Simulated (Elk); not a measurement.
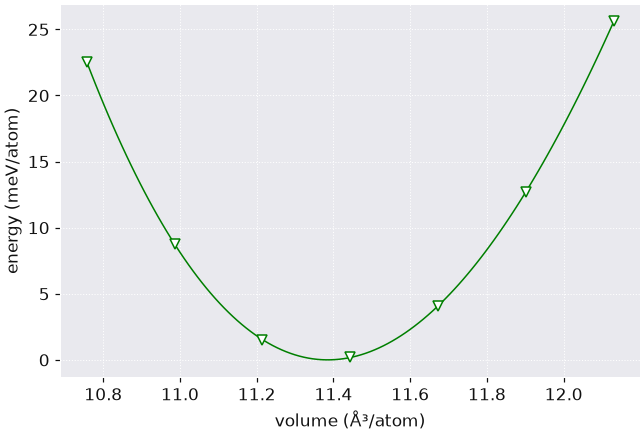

The figure shows the energy against volume for GaN, space group F-43m (No. 216).

Starting cell:
```xyz
2
Lattice="0.0000 2.2535 2.2535 2.2535 0.0000 2.2535 2.2535 2.2535 0.0000" Properties=species:S:1:pos:R:3 pbc="T T T"
Ga    0.0000    0.0000    0.0000
N     1.1268    1.1268    1.1268
```

Calculation (Elk 11.2.3 (patched build)): all-electron LAPW DFT, no spin polarisation; energies at scaled volumes of the given cell, shape and fractions fixed, counted from the fit's minimum, third-order Birch-Murnaghan fit. Level: PBEsol.

k mesh 10×10×10; occupations Fermi–Dirac; smearing width 0.05 eV; potentials APW+lo converged; program settings rgkmax 10.

This calculation gives: equilibrium volume 11.38 Å³/atom and bulk modulus 188 GPa.

Now Ga is replaced by B on all its sites, which gives BN in the same structure. The second calculation uses k mesh 13×13×13. How do these quantities change?

The equilibrium volume falls from 11.38 to 5.86 Å³/atom (−49 %) and the bulk modulus rises from 188 to 386 GPa (+105 %).

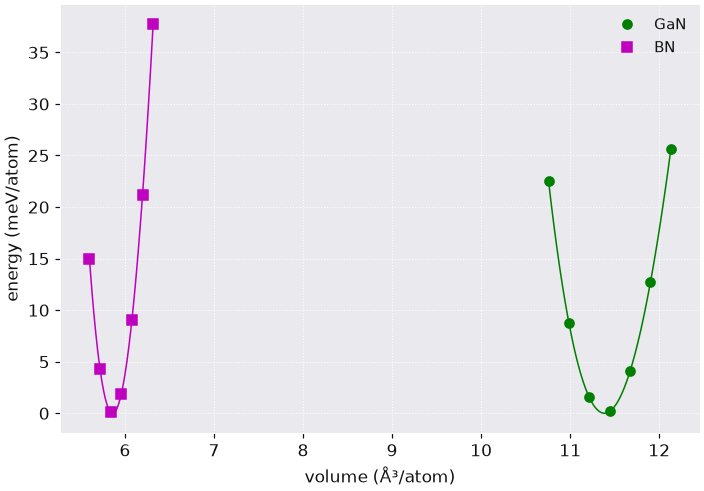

The two results together.

V0 and the bulk modulus come from third-order Birch–Murnaghan fits.

Run times: of two timed runs behind this (PBEsol single point; inputs of 2 atoms), the shorter needed 14 min of wall time and the longer 46 min, on 4 threads of Intel Xeon Platinum 8259CL (Skylake/Cascade Lake) or Intel Xeon at 2.5 GHz (Skylake/Cascade Lake). Launch command: `OMP_NUM_THREADS=4 elk`. The hosts were shared, so the times are rough.
